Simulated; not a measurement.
# Two runs on BN

System: BN (P6₃mc, 4 atoms in the cell).
Method of run 1: DFT PBE, scalar-relativistic, plane waves, PAW, no spin polarisation.

The structure derives from a Materials Project entry. Text and figures count atoms from 1; the logs count them from 0 in places.

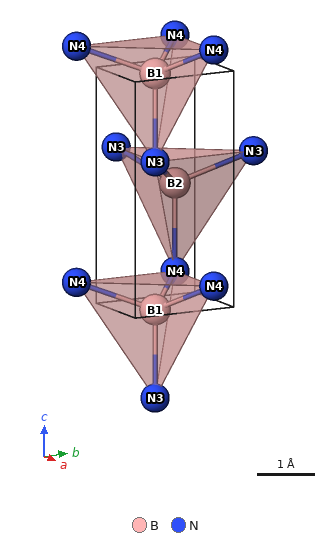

Fig. 1: The structure (polyhedral view of the cell of the calculation, seen slightly off an axis; polyhedra are completed across the faces of the cell; atoms are numbered from 1 in the order of the input). An atom can appear more than once, as a periodic image.

## The input, run 1
```yaml
crystal:
  lattice:
    - [2.5162613945, 0.0, 0.0]
    - [-1.2581306973, 2.1791462902, 0.0]
    - [0.0, 0.0, 4.2245145352]
  atoms:
    - { symbol: B, position: [0.6666666667, 0.3333333333, 0.9998058547] }
    - { symbol: B, position: [0.3333333333, 0.6666666667, 0.4998058547] }
    - { symbol: "N", position: [0.6666666667, 0.3333333333, 0.6251941453] }
    - { symbol: "N", position: [0.3333333333, 0.6666666667, 0.1251941453] }
basis:
  ecutwfc: 420
kpoints:
  mp_grid: { grid: [12, 12, 6] }
hamiltonian:
  xc: pbe
scf:
  occupations: { method: gaussian, width: 0.05 }
output:
  forces: true
  stress: true
  eigenvalues: true
```

Command:
```bash
dft run input.yaml --threads 2 --pin off --max-ram 5120MiB --backend cpu --events-out ev --progress --plain --runs-dir out
```

Hardware: 2 threads of Intel Xeon @ 2.50GHz (Skylake/Cascade Lake), 192 GiB of memory available, shared host.

## Output, shortened to warnings, some set-up lines, iterations and results (run 1)
```
Basis set: ecut = 420 eV, 441 PW (Γ), exchange–correlation on 36×36×60 points (8 copies of the dense FFT grid, shifted against one another)
Symmetry: 12 space group operations
k-points: 76 of 864 (time reversal used)
Initial density: superposition of atomic densities (neutral atoms: chi_scale 0, normalization atom), corrected by the library's trained network
[...]
SCF iter   1: F=—  HF=-1084.445910 eV  |F-HF|=—  |Δ(HF+E_count)|=         —  Δρ=3.26e-3  dr2=1.26e-3  ethr=1.77e-3  ⟨swp⟩=5.6  Hψ=4897  notcnv=0
SCF iter   2: F=—  HF=-1084.446075 eV  |F-HF|=—  |Δ(HF+E_count)|=   1.65e-4  Δρ=1.12e-3  dr2=1.41e-4  ethr=7.87e-6  ⟨swp⟩=2.4  Hψ=2064  notcnv=0
SCF iter   3: F=—  HF=-1084.446209 eV  |F-HF|=—  |Δ(HF+E_count)|=   1.34e-4  Δρ=5.53e-4  dr2=2.04e-5  ethr=8.79e-7  ⟨swp⟩=2.9  Hψ=1623  notcnv=0
SCF iter   4: F=—  HF=-1084.446269 eV  |F-HF|=—  |Δ(HF+E_count)|=   5.97e-5  Δρ=2.39e-4  dr2=4.30e-6  ethr=1.27e-7  ⟨swp⟩=2.6  Hψ=1482  notcnv=0
SCF iter   5: F=—  HF=-1084.446280 eV  |F-HF|=—  |Δ(HF+E_count)|=   1.11e-5  Δρ=5.22e-5  dr2=2.03e-7  ethr=2.69e-8  ⟨swp⟩=2.4  Hψ=1483  notcnv=0
SCF iter   6: F=-1084.446281 eV  HF=-1084.446281 eV  |F-HF|=7.14e-9  |Δ(HF+E_count)|=   5.83e-7  Δρ=6.15e-6  dr2=2.69e-9  ethr=6.25e-10  ⟨swp⟩=5.0  Hψ=4268  notcnv=0
SCF 1 converged in 6 iterations: F = -1084.446281 eV  dr2 = 2.69e-9
SCF converged after 6 iterations
Free energy (F): -1084.446281 eV
Harris-Foulkes:  -1084.446281 eV  (|F-HF|=7.14e-9)
Internal energy: -1084.446281 eV  (E = F + TS)
E sigma→0 (E₀):  -1084.446281 eV
Fermi energy:    14.237405 eV
--- Per-component energies (eV) ---
  E_band       = 56.396717
  E_kinetic    = 373.752595
  E_local      = -348.612339  (includes V_loc(G=0)·N_el)
  E_nonlocal   = 113.581323
  E_hartree    = 98.068248
  E_xc         = -187.532430
  E_vxc        = -233.301889  (∫ρ·V_xc dr)
  E_paw        = -413.148211  (= ΣΔE_a)
  E_vpaw       = -45.159578  (= ΣTr[D̂ρ^β])
  E_aug_tail   = 0.000201  (compensation charges beyond the density's cutoff)
  E_ewald      = -720.555669
  E_smearing   = -0.000000  (= −TS)
  E_closure    = -0.000000  (closes the sum)
  Σ components = -1084.446281   (vs F -1084.446281, Δ=0.00e0)
--- Forces (eV/Å), atoms counted from 1 ---
  atom   1  B      0.00000000    -0.00000000    -0.04355836
  atom   2  B     -0.00000000     0.00000000    -0.04355836
  atom   3  N     -0.00000000     0.00000000     0.04355701
  atom   4  N      0.00000000    -0.00000000     0.04355701
  max |Σ_I F_I| component: 2.70e-6 eV/Å
--- Stress (GPa, compression-positive) ---
       16.967353      -0.000000      -0.000000
       -0.000000      16.967353      -0.000000
       -0.000000      -0.000000       1.854023
  P = ⅓ Tr σ = 11.9296 GPa (119.296 kbar)
```

For run 2 the input was changed thus:
```diff
-    - [0.0, 0.0, 4.2245145352]
+    - [0.0, 0.0, 4.1611468172]
```

What does this change do to the results?

With the same functional and potentials, run 2 lies 5.4 meV per atom higher. The pressure goes from 11.93 to 18.30 GPa. The volume per atom goes from 5.79 to 5.70 Å³. The number of SCF iterations is the same. The plane waves at Γ go from 441 to 427.

## Output, shortened to warnings, some set-up lines, iterations and results (run 2)
```
Basis set: ecut = 420 eV, 427 PW (Γ), exchange–correlation on 36×36×60 points (8 copies of the dense FFT grid, shifted against one another)
Symmetry: 12 space group operations
k-points: 76 of 864 (time reversal used)
Initial density: superposition of atomic densities (neutral atoms: chi_scale 0, normalization atom), corrected by the library's trained network
[...]
SCF iter   1: F=—  HF=-1084.424118 eV  |F-HF|=—  |Δ(HF+E_count)|=         —  Δρ=3.43e-3  dr2=1.37e-3  ethr=1.77e-3  ⟨swp⟩=5.7  Hψ=4938  notcnv=0
SCF iter   2: F=—  HF=-1084.424296 eV  |F-HF|=—  |Δ(HF+E_count)|=   1.78e-4  Δρ=1.18e-3  dr2=1.53e-4  ethr=8.56e-6  ⟨swp⟩=2.5  Hψ=2057  notcnv=0
SCF iter   3: F=—  HF=-1084.424449 eV  |F-HF|=—  |Δ(HF+E_count)|=   1.53e-4  Δρ=5.70e-4  dr2=2.19e-5  ethr=9.58e-7  ⟨swp⟩=2.9  Hψ=1635  notcnv=0
SCF iter   4: F=—  HF=-1084.424511 eV  |F-HF|=—  |Δ(HF+E_count)|=   6.22e-5  Δρ=6.70e-5  dr2=4.89e-7  ethr=1.37e-7  ⟨swp⟩=2.0  Hψ=1465  notcnv=0
SCF iter   5: F=-1084.424512 eV  HF=-1084.424512 eV  |F-HF|=8.35e-9  |Δ(HF+E_count)|=   8.55e-7  Δρ=8.44e-6  dr2=7.84e-9  ethr=3.06e-9  ⟨swp⟩=2.0  Hψ=1516  notcnv=0
SCF iter   6: F=-1084.424512 eV  HF=-1084.424512 eV  |F-HF|=3.02e-10  |Δ(HF+E_count)|=   1.10e-8  Δρ=9.68e-7  dr2=7.14e-11  ethr=4.90e-11  ⟨swp⟩=1.5  Hψ=2746  notcnv=0
SCF 1 converged in 6 iterations: F = -1084.424512 eV  dr2 = 7.14e-11
SCF converged after 6 iterations
Free energy (F): -1084.424512 eV
Harris-Foulkes:  -1084.424512 eV  (|F-HF|=3.02e-10)
Internal energy: -1084.424512 eV  (E = F + TS)
E sigma→0 (E₀):  -1084.424512 eV
Fermi energy:    14.491192 eV
--- Per-component energies (eV) ---
  E_band       = 59.155342
  E_kinetic    = 375.597433
  E_local      = -345.676015  (includes V_loc(G=0)·N_el)
  E_nonlocal   = 113.851128
  E_hartree    = 97.323362
  E_xc         = -187.988858
  E_vxc        = -233.900810  (∫ρ·V_xc dr)
  E_paw        = -413.331763  (= ΣΔE_a)
  E_vpaw       = -45.363294  (= ΣTr[D̂ρ^β])
  E_aug_tail   = 0.000198  (compensation charges beyond the density's cutoff)
  E_ewald      = -724.199996
  E_smearing   = -0.000000  (= −TS)
  E_closure    = -0.000000  (closes the sum)
  Σ components = -1084.424512   (vs F -1084.424512, Δ=0.00e0)
--- Forces (eV/Å), atoms counted from 1 ---
  atom   1  B      0.00000000     0.00000000    -0.03475033
  atom   2  B     -0.00000000    -0.00000000    -0.03475033
  atom   3  N     -0.00000000     0.00000000     0.03475157
  atom   4  N      0.00000000     0.00000000     0.03475157
  max |Σ_I F_I| component: 2.48e-6 eV/Å
--- Stress (GPa, compression-positive) ---
       18.209559       0.000000       0.000000
        0.000000      18.209559       0.000000
       -0.000000       0.000000      18.479865
  P = ⅓ Tr σ = 18.2997 GPa (182.997 kbar)
```

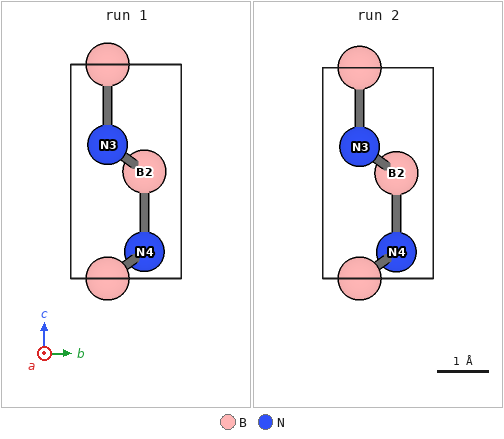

Fig. 2: The two input geometries at one scale (ball-and-stick view of the cell of the calculation, along the a axis). The atoms keep their places relative to the cell (all moves are under 0.005 Å). Cell: a = b stay at 2.516 Å, c 4.225 → 4.161 Å (−1.5 %). Volume −1.5 %. Among the contacts that change: B–N 1.583 → 1.559 Å.

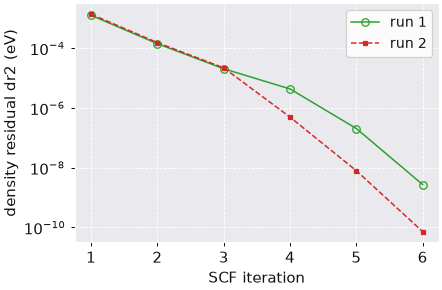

Fig. 3: Convergence of the two runs: density residual dr2 against the SCF iteration. Run 1 takes 6 iterations in all, and run 2 takes 6.

## The two runs side by side

```tsv
quantity	run 1	run 2
outcome	converged	converged
free energy per atom (eV)	−271.1116	−271.1061
gap on the mesh (eV)	5.12	5.15
pressure (GPa)	11.93	18.30
volume per atom (Å³)	5.79	5.70
largest force (eV/Å)	0.044	0.035
SCF iterations	6	6
irreducible k-points	76	76
plane waves at Γ	441	427
wall time (shared host)	1.5 s	1.3 s
```

For run 2: The cell is under a pressure of 18.3 GPa at this level, so it is not at its volume of zero pressure.
